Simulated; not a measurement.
# Al3Cu: 7 runs along one coordinate

System: Al3Cu (P2/m, 4 atoms in the cell).
Method: DFT PBEsol, scalar-relativistic, plane waves, PAW, no spin polarisation.

The 7 runs differ only in the geometry, by a strain of the cell at fixed fractional positions. Against run 4, the strain is εxx = −0.01 η, εxz = η and εzz = −0.01 η. The structure derives from a Materials Project entry.

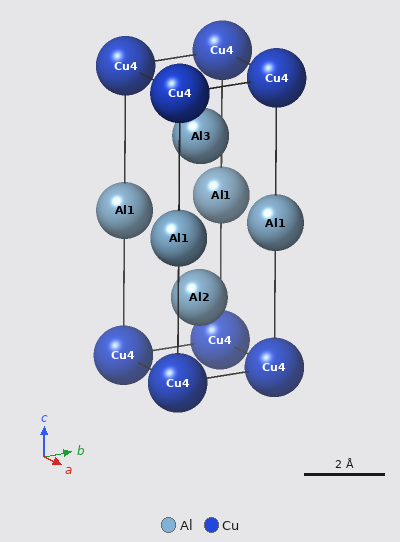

Figure 1. The structure of run 4 (spheres-only view of the cell of the calculation, seen at an oblique angle; atoms are numbered from 1 in the order of the input). An atom can appear more than once, as a periodic image.

### Input of run 4
```yaml
crystal:
  lattice:
    - [2.7796830098, 0.0, 0.0208476226]
    - [0.0, 2.7796830098, 0.0]
    - [0.0570221784, 0.0, 7.6029571177]
  atoms:
    - { symbol: Al, position: [0.0, 0.0, 0.5] }
    - { symbol: Al, position: [0.5, 0.5, 0.2206884206] }
    - { symbol: Al, position: [0.5, 0.5, 0.7793115794] }
    - { symbol: Cu, position: [0.0, 0.0, 0.0] }
basis:
  ecutwfc: 420
kpoints:
  mp_grid: { grid: [18, 18, 6] }
hamiltonian:
  xc: pbesol
scf:
  occupations: { method: gaussian, width: 0.15 }
output:
  forces: true
  stress: true
  eigenvalues: true
```

Command:
```bash
dft run input.yaml --threads 1 --pin off --max-ram 2560MiB --backend cpu --events-out ev --progress --plain --runs-dir out
```

Lattice vectors (Å) and fractional positions of run 4:
```
   2.779683    0.000000    0.020848
   0.000000    2.779683    0.000000
   0.057022    0.000000    7.602957
Al -0.000000  0.000000  0.500000
Al  0.500000  0.500000  0.220688
Al  0.500000  0.500000  0.779312
Cu  0.000000  0.000000  0.000000
```

Run 3 differs from it as follows:
```diff
-    - [2.7796830098, 0.0, 0.0208476226]
+    - [2.7796830098, 0.0, 0.0104238113]
-    - [0.0570221784, 0.0, 7.6029571177]
+    - [0.0285110892, 0.0, 7.6029571177]
```

### Results, with one run withheld

| run | strain parameter η (%) | free energy per atom, from the lowest run given (meV) | pressure (GPa) |
| --- | --- | --- | --- |
| 1 | −3.7502 | 8.51 | 0.44 |
| 2 | −2.2501 | 1.67 | 0.11 |
| 3 | −0.3750 | ? | ? |
| 4 | 0.0000 | 0.00 | 0.02 |
| 5 | 0.3750 | 0.69 | 0.06 |
| 6 | 1.1251 | 2.96 | 0.17 |
| 7 | 1.5001 | 4.55 | 0.25 |

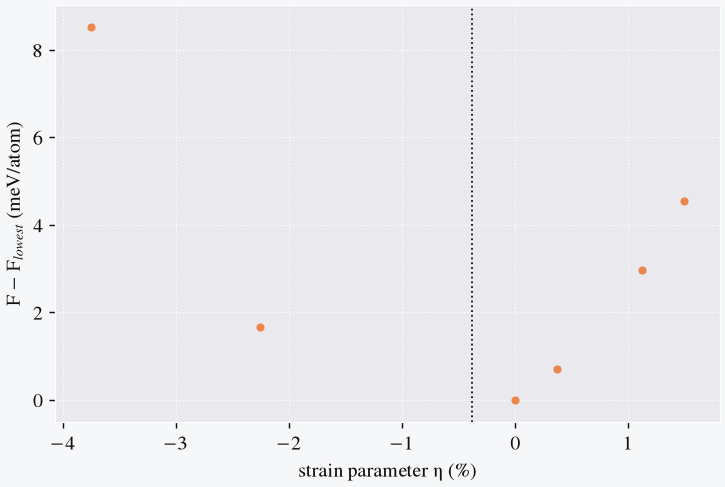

Figure 2. Free energy per atom of the runs given; the dotted line marks run 3.

What should run 3 give?

A cubic polynomial in the coordinate, fitted to the 6 runs given, misses them by at most 0.02 meV per atom. With x = η + 0.5000, it reads F = −0.52542 + 0.51486 x + 1.0105 x² − 0.00096523 x³ (meV per atom). At run 3 it gives −0.45 meV per atom, and the run itself gives −0.41. The fit has its minimum at η = −0.7547 %.

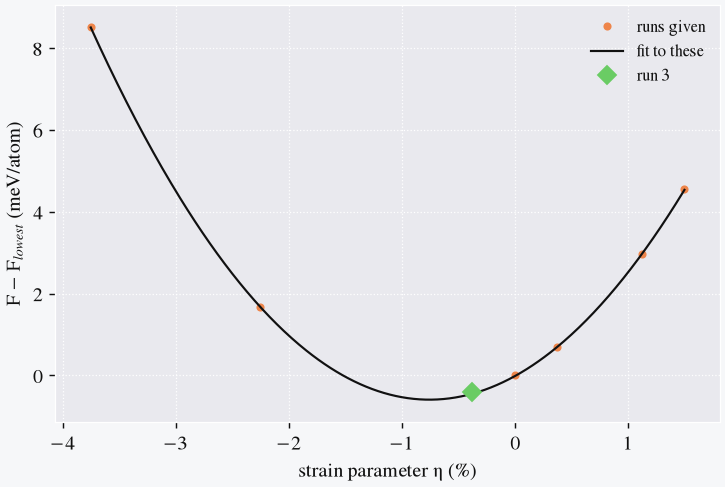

Figure 3. The fit and the withheld run.

### Output, shortened to warnings, some set-up lines, iterations and results (run 3)
```
Basis set: ecut = 420 eV, 1181 PW (Γ), exchange–correlation on 40×40×108 points (8 copies of the dense FFT grid, shifted against one another)
Symmetry: 4 space group operations
k-points: 560 of 1944
Initial density: superposition of atomic densities (neutral atoms: chi_scale 0, normalization atom), corrected by the library's trained network
[...]
SCF iter   1: F=—  HF=-8162.822753 eV  |F-HF|=—  |Δ(HF+E_count)|=         —  Δρ=8.70e-3  dr2=2.73e-2  ethr=1.77e-3  ⟨swp⟩=6.0  Hψ=53842  notcnv=0
SCF iter   2: F=—  HF=-8162.817595 eV  |F-HF|=—  |Δ(HF+E_count)|=   5.16e-3  Δρ=1.46e-3  dr2=6.70e-3  ethr=9.75e-5  ⟨swp⟩=2.1  Hψ=19171  notcnv=0
SCF iter   3: F=—  HF=-8162.816956 eV  |F-HF|=—  |Δ(HF+E_count)|=   6.38e-4  Δρ=1.09e-3  dr2=2.94e-3  ethr=2.39e-5  ⟨swp⟩=1.1  Hψ=10416  notcnv=0
SCF iter   4: F=—  HF=-8162.816506 eV  |F-HF|=—  |Δ(HF+E_count)|=   4.50e-4  Δρ=3.02e-4  dr2=1.85e-4  ethr=1.05e-5  ⟨swp⟩=1.7  Hψ=10824  notcnv=0
SCF iter   5: F=—  HF=-8162.816483 eV  |F-HF|=—  |Δ(HF+E_count)|=   2.35e-5  Δρ=3.83e-5  dr2=1.81e-6  ethr=6.61e-7  ⟨swp⟩=1.9  Hψ=10893  notcnv=0
SCF iter   6: F=—  HF=-8162.816577 eV  |F-HF|=—  |Δ(HF+E_count)|=   9.40e-5  Δρ=9.88e-6  dr2=4.42e-8  ethr=3.57e-10  ⟨swp⟩=4.4  Hψ=49446  notcnv=0
SCF iter   7: F=-8162.816577 eV  HF=-8162.816577 eV  |F-HF|=7.76e-9  |Δ(HF+E_count)|=   7.25e-9  Δρ=2.85e-6  dr2=6.22e-9  ethr=1.58e-10  ⟨swp⟩=3.8  Hψ=29662  notcnv=0
SCF 1 converged in 7 iterations: F = -8162.816577 eV  dr2 = 6.22e-9
SCF converged after 7 iterations
Free energy (F): -8162.816577 eV
Harris-Foulkes:  -8162.816577 eV  (|F-HF|=7.76e-9)
Internal energy: -8162.802568 eV  (E = F + TS)
E sigma→0 (E₀):  -8162.809572 eV
Entropy (-TS):   -0.014009 eV (-3.502 meV/atom)
Fermi energy:    10.202165 eV
--- Per-component energies (eV) ---
  E_band       = -451.912914
  E_kinetic    = 370.757640
  E_local      = -7561.420233  (includes V_loc(G=0)·N_el)
  E_nonlocal   = 419.423844
  E_hartree    = 3489.960234
  E_xc         = -208.773119
  E_vxc        = -204.894324  (∫ρ·V_xc dr)
  E_paw        = -2988.011974  (= ΣΔE_a)
  E_vpaw       = -455.702429  (= ΣTr[D̂ρ^β])
  E_aug_tail   = 0.000263  (compensation charges beyond the density's cutoff)
  E_ewald      = -1685.002844
  E_core_change = 0.263619  (= ΣΔE_core)
  E_smearing   = -0.014009  (= −TS)
  E_closure    = 0.000000  (closes the sum)
  Σ components = -8162.816577   (vs F -8162.816577, Δ=0.00e0)
--- Forces (eV/Å), atoms counted from 1 ---
  atom   1  Al     0.00000000     0.00000000     0.00000000
  atom   2  Al    -0.01597585     0.00000000     0.04457914
  atom   3  Al     0.01597585     0.00000000    -0.04457914
  atom   4  Cu     0.00000000     0.00000000     0.00000000
  max |Σ_I F_I| component: 6.94e-18 eV/Å
--- Stress (GPa, compression-positive) ---
        0.091476       0.000000      -0.393863
        0.000000       0.097575       0.000000
       -0.393864       0.000000      -0.179846
  P = ⅓ Tr σ = 0.0031 GPa (0.031 kbar)
```

Cost: 7 timed runs behind this (PBEsol single point; inputs of 4 atoms) took 57 to 67 s of wall time each (median 63 s), on one thread of Arm Neoverse N1. The hosts were shared, so the times are rough. The program was a development build.
